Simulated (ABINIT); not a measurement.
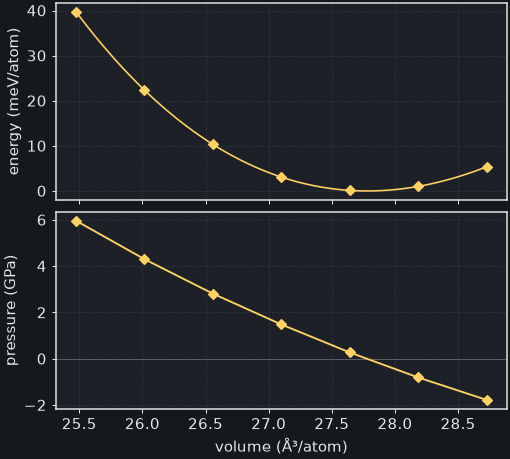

The plot gives the computed energy and pressure against volume for Se, space group P3_221 (No. 154).

Starting cell:
```
CELL_PARAMETERS angstrom
4.35517 0.00000 0.00000
-2.17759 3.77169 0.00000
0.00000 0.00000 4.94945
ATOMIC_POSITIONS crystal
Se 0.78300 0.78300 0.50000
Se 0.00000 0.21700 0.83333
Se 0.21700 0.00000 0.16667
```

Calculation (ABINIT 10.8.3): plane-wave DFT, collinear spins; energies at scaled volumes of the given cell, shape and fractions fixed, counted from the fit's minimum, third-order Birch-Murnaghan fit. Level: LDA-PZ, collinear spin.

k mesh 5×5×4; occupations cold-b (ABINIT); smearing width 0.01 eV; potentials JTH PAW LDA v2.0; wave cutoff 408.2 eV; program settings ecut fine grid 816.342 eV.

Q: How stiff is the solid, and where is its volume at rest?

A: A third-order Birch–Murnaghan fit gives V0 = 27.78 Å³/atom, B0 = 56.7 GPa and B′ = 4.5.

Q: What does the pressure do across the range?

A: It falls from 5.96 GPa at volume 25.47 Å³/atom to −1.78 GPa at 28.73 Å³/atom, and changes sign near 27.78 Å³/atom.

Note: pressures at fixed basis lie under the slope of the energies; the atomic fractions, and in a volume scan the shape, are frozen while scaling, which makes layered, chain and framework solids too stiff.

Run time: the LDA-PZ equation of state behind this (3 atoms in its input) needed 2.1 min of wall time on one thread of Arm Neoverse V1. Command: `abinit run.abi > log 2>&1`. The host was shared with other jobs, which can slow a run.
